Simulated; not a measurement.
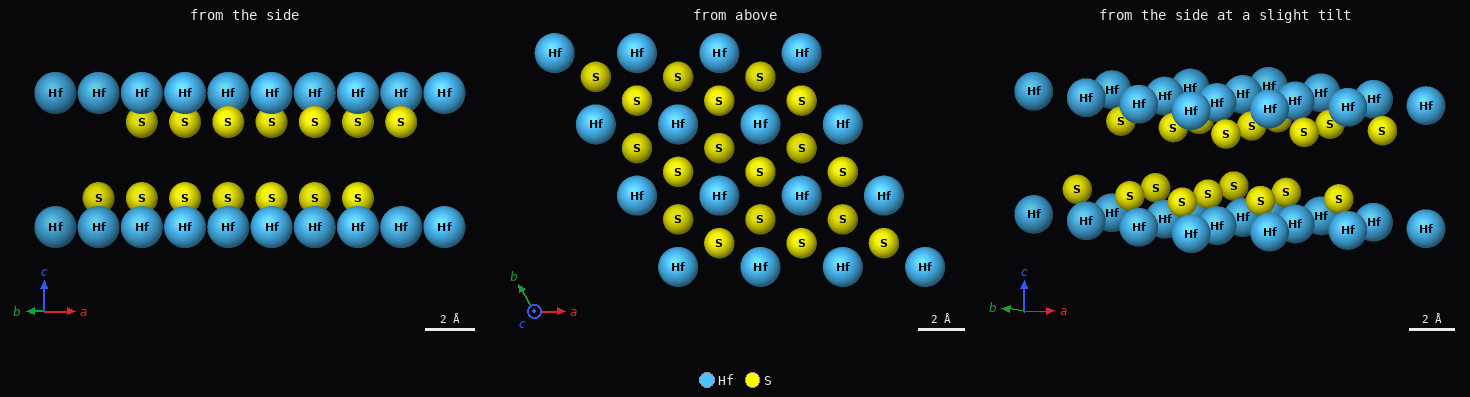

A spheres-only picture of a periodic slab, seen from the side, from above and from the side at a slight tilt. The surface normal points up in side views; the vacuum is left out. 3×3 cells are drawn in the plane, with atoms at the edges repeated.

The cell holds 2 Hf, 2 S. The slab was cut from bulk HfS2 (P-3m1).

Name the terminations.

The top face ends in Hf, the bottom face in Hf. The two faces are alike.

What is its extent along the surface normal?

About 6 Å from the lowest to the highest atom.

How are the atomic planes stacked?

Four planes: Hf / S / S / Hf.

Which (hkl) is this?

(0 0 1).

Origin of the cell: a structure based on an entry of the Materials Project, from which, or from its relaxed cell, a slab was cut. The atoms were relaxed in a fixed cell with DFT PBEsol, scalar-relativistic, plane waves, PAW.

The PBEsol relaxation behind this (4 atoms in its input) took 53 s (wall time) on one thread of Arm Neoverse V2, with a peak memory of 0.44 GiB. The host was shared, and the program was a development build.
